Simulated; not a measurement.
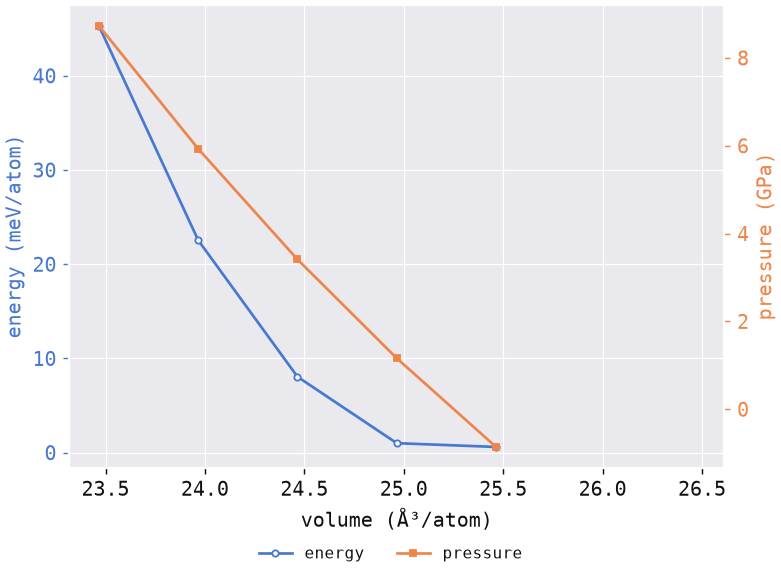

The picture above shows the energy and pressure against volume for Te₂Mo, space group P6_3/mmc (No. 194).

Cell as given: a = 3.518 Å, b = 3.518 Å, c = 13.974 Å, α = 90.00°, β = 90.00°, γ = 120.00°; 6 atoms.

Method: plane-wave DFT, no spin polarisation; energies at scaled volumes of the given cell, shape and fractions fixed, counted from the fit's minimum, third-order Birch-Murnaghan fit. Level: r2SCAN with D4.

k mesh 9×9×2; occupations Fermi–Dirac; smearing width 0.05 eV; potentials built-in PAW; wave cutoff 500 eV; density cutoff 2000 eV.

The points at volume 25.96 Å³/atom and 26.46 Å³/atom are left out of the plot. What values does the calculation give there?

```json
{"volume (Å³/atom)": "25.96", "energy (meV/atom)": "6.17", "pressure (GPa)": "-2.68"}
{"volume (Å³/atom)": "26.46", "energy (meV/atom)": "17.09", "pressure (GPa)": "-4.30"}
```

Caveats: the atomic fractions, and in a volume scan the shape, are frozen while scaling, which makes layered, chain and framework solids too stiff.

Wall time of the runs with 6 atoms in the input: r2SCAN+D4 single point (6 runs), 5.5 to 7.4 s each; r2SCAN+D4 equation of state, 44 s. They ran on 2 threads of Intel Xeon Platinum 8581C (Emerald Rapids). This isn't a like-for-like benchmark. The hosts were shared, and the program was a development build.
